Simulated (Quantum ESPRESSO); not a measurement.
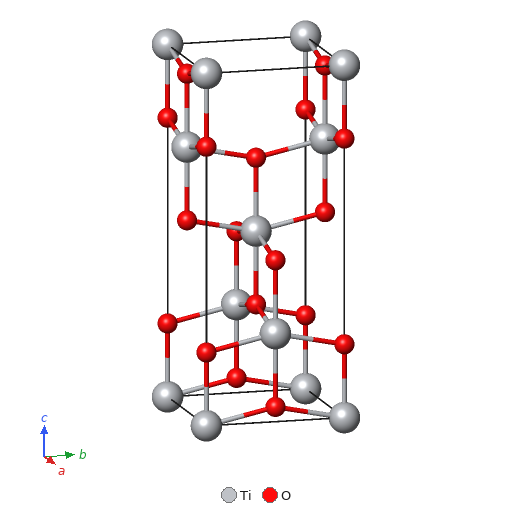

System: TiO₂, space group I4_1/amd (No. 141). The picture shows the conventional cell.

Starting cell:
```
CELL_PARAMETERS angstrom
-1.89210 1.89210 4.75730
1.89210 -1.89210 4.75730
1.89210 1.89210 -4.75730
ATOMIC_POSITIONS crystal
Ti 0.75000 0.25000 0.50000
Ti 0.00000 0.00000 0.00000
O 0.79190 0.79190 0.00000
O 0.54190 0.04190 0.50000
O 0.95810 0.45810 0.50000
O 0.20810 0.20810 0.00000
```

Method: plane-wave DFT, no spin polarisation; energies at scaled volumes of the given cell, shape and fractions fixed, counted from the fit's minimum, third-order Birch-Murnaghan fit (Quantum ESPRESSO 7.5). Level: PBE.

- k mesh: 10×10×10
- occupations: Fermi–Dirac
- smearing width: 0.05 eV
- potentials: GBRV 1.5 PBE
- wave cutoff: 612.3 eV
- density cutoff: 4898 eV

Predict the energy and pressure against volume. The volume takes the values 10.67, 10.90, 11.13, 11.35, 11.58, 11.81, 12.04 Å³/atom.

A third-order Birch–Murnaghan fit gives V0 = 11.65 Å³/atom, B0 = 207 GPa and B′ = 4.2. The energy is 61.62 meV/atom at volume 10.67 Å³/atom and 7.73 meV/atom at 12.04 Å³/atom; the lowest computed point is at volume 11.58 Å³/atom (0.27 meV/atom). The pressure falls from 21.63 GPa at volume 10.67 Å³/atom to −6.38 GPa at 12.04 Å³/atom, and changes sign near 11.65 Å³/atom.

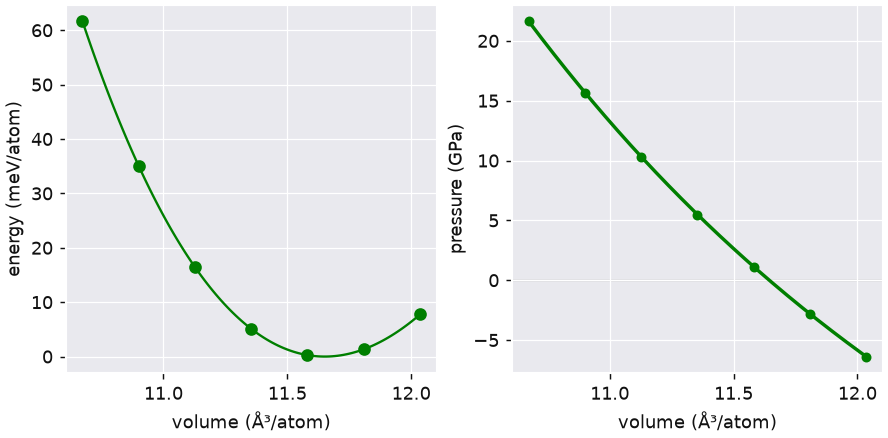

Note: the atomic fractions, and in a volume scan the shape, are frozen while scaling, which makes layered, chain and framework solids too stiff.

Timing: the PBE equation of state behind this (6 atoms in its input) took 9.5 min of wall time on 2 MPI ranks of Intel Xeon 6975P-C (Granite Rapids). Launch command: `OMP_NUM_THREADS=1 mpirun -n 2 pw.x -nk 2 -in pw.in > pw.out`. The host was shared with other jobs, which can slow a run.
